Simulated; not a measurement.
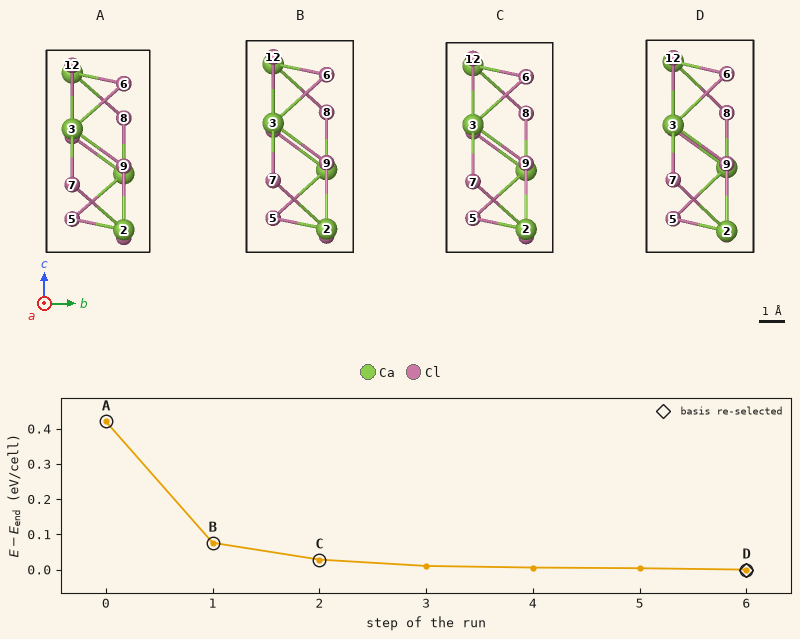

Frames of a relaxation of crystalline CaCl2 (a generated structure, set up in Pnma), marked on the history of the run. Style: ball-and-stick. Shown: the cell of the calculation, along the a axis.

Case: F → Cl on all its sites, cell and atoms relaxed.

The calculation used DFT r2SCAN, scalar-relativistic, plane waves, PAW.

The input:
```yaml
crystal:
  lattice:
    - [7.070337742, 0.0, 0.0]
    - [0.0, 4.248753593, 0.0]
    - [0.0, 0.0, 8.3154299825]
  atoms:
    - { symbol: Ca, position: [0.2490717953, 0.25, 0.8888189141] }
    - { symbol: Ca, position: [0.7509282047, 0.75, 0.1111810859] }
    - { symbol: Ca, position: [0.7490717953, 0.25, 0.6111810859] }
    - { symbol: Ca, position: [0.2509282047, 0.75, 0.3888189141] }
    - { symbol: Cl, position: [0.4787897212, 0.25, 0.1646379398] }
    - { symbol: Cl, position: [0.5212102788, 0.75, 0.8353620602] }
    - { symbol: Cl, position: [0.9787897212, 0.25, 0.3353620602] }
    - { symbol: Cl, position: [0.0212102788, 0.75, 0.6646379398] }
    - { symbol: Cl, position: [0.6426999929, 0.75, 0.4261342321] }
    - { symbol: Cl, position: [0.3573000071, 0.25, 0.5738657679] }
    - { symbol: Cl, position: [0.1426999929, 0.75, 0.0738657679] }
    - { symbol: Cl, position: [0.8573000071, 0.25, 0.9261342321] }
basis:
  ecutwfc: 500
kpoints:
  mp_grid: { grid: [4, 6, 4] }
hamiltonian:
  xc: r2scan
scf:
  occupations: { method: gaussian, width: 0.02 }
output:
  forces: true
  stress: true
  eigenvalues: true
relax:
  adjacent_minimum: "off"
  f_tol: 0.01
  max_steps: 60
  cell: { stress_tol: 0.1 }
```

Command:
```bash
dft run input.yaml --threads 2 --pin off --max-ram 5120MiB --backend cpu --events-out ev --progress --plain --runs-dir out
```

What happens along the run?

Answer. The largest moves relative to the cell, 0.12 Å, are those of Ca1, Ca2, Ca3 and Ca4. Ca3 goes along [1 0 −1]. Largest moves by element: Ca 0.12 Å, Cl 0.10 Å. The drawn cell changes as follows: a 7.070 → 7.229 Å (+2.2 %), b 4.249 → 4.411 Å (+3.8 %), c 8.315 → 8.730 Å (+5.0 %); the volume changes by +11.4 %. Near-neighbour distances that change, for instance: Ca1–Cl8 3.253 → 3.545 Å, Ca1–Cl10 2.728 → 2.868 Å, Ca1–Cl11 2.729 → 2.852 Å, Ca1–Cl12 2.787 → 2.888 Å. Bond angles that change, for instance: Ca1–Cl6–Ca1 94.2° → 99.0°. The space group stays Pnma (No. 62). Over 5 accepted moves (6 points after the start) the energy falls by 0.421 eV per cell of the calculation. The largest force component goes from 0.12 to 0.0033 eV/Å. The pressure goes from 5.38 to 0.01 GPa. The SCF was repeated once at an unchanged geometry on a basis and grid sized afresh for the cell, which shifted the energy by 4.0 meV per cell of the calculation at most. Energy changes below include the shifts from bases selected anew. From step 0 to 1: Cl atoms move most (0.04 Å), volume +13.2 %, energy −0.344 eV per cell of the calculation. From step 1 to 2: Cl atoms move most (0.04 Å), volume −2.2 %, energy −47.8 meV per cell of the calculation. From step 2 to 6: Ca atoms move most (0.09 Å), volume +0.6 %, energy −28.5 meV per cell of the calculation.

```json
{"step": "0", "E − E(0), meV/atom": "0.00", "largest force component, eV/Å": "0.1182", "pressure, GPa": "5.38", "volume, Å³/atom": "20.816", "note": ""}
{"step": "1", "E − E(0), meV/atom": "-28.71", "largest force component, eV/Å": "0.1569", "pressure, GPa": "-1.28", "volume, Å³/atom": "23.573", "note": ""}
{"step": "2", "E − E(0), meV/atom": "-32.69", "largest force component, eV/Å": "0.0702", "pressure, GPa": "-0.32", "volume, Å³/atom": "23.060", "note": ""}
{"step": "3", "E − E(0), meV/atom": "-34.19", "largest force component, eV/Å": "0.0395", "pressure, GPa": "0.08", "volume, Å³/atom": "23.046", "note": ""}
{"step": "4", "E − E(0), meV/atom": "-34.57", "largest force component, eV/Å": "0.0317", "pressure, GPa": "0.02", "volume, Å³/atom": "23.130", "note": ""}
{"step": "5", "E − E(0), meV/atom": "-34.73", "largest force component, eV/Å": "0.0033", "pressure, GPa": "0.01", "volume, Å³/atom": "23.197", "note": ""}
{"step": "6", "E − E(0), meV/atom": "-35.06", "largest force component, eV/Å": "0.0033", "pressure, GPa": "0.01", "volume, Å³/atom": "23.197", "note": "same geometry, new basis"}
```

The r2SCAN cell relaxation behind this (12 atoms in its input) needed 8.5 min of wall time on 2 threads of Arm Neoverse N1, with a peak memory of 1.3 GiB. The host was shared with other jobs. The program was a development build.
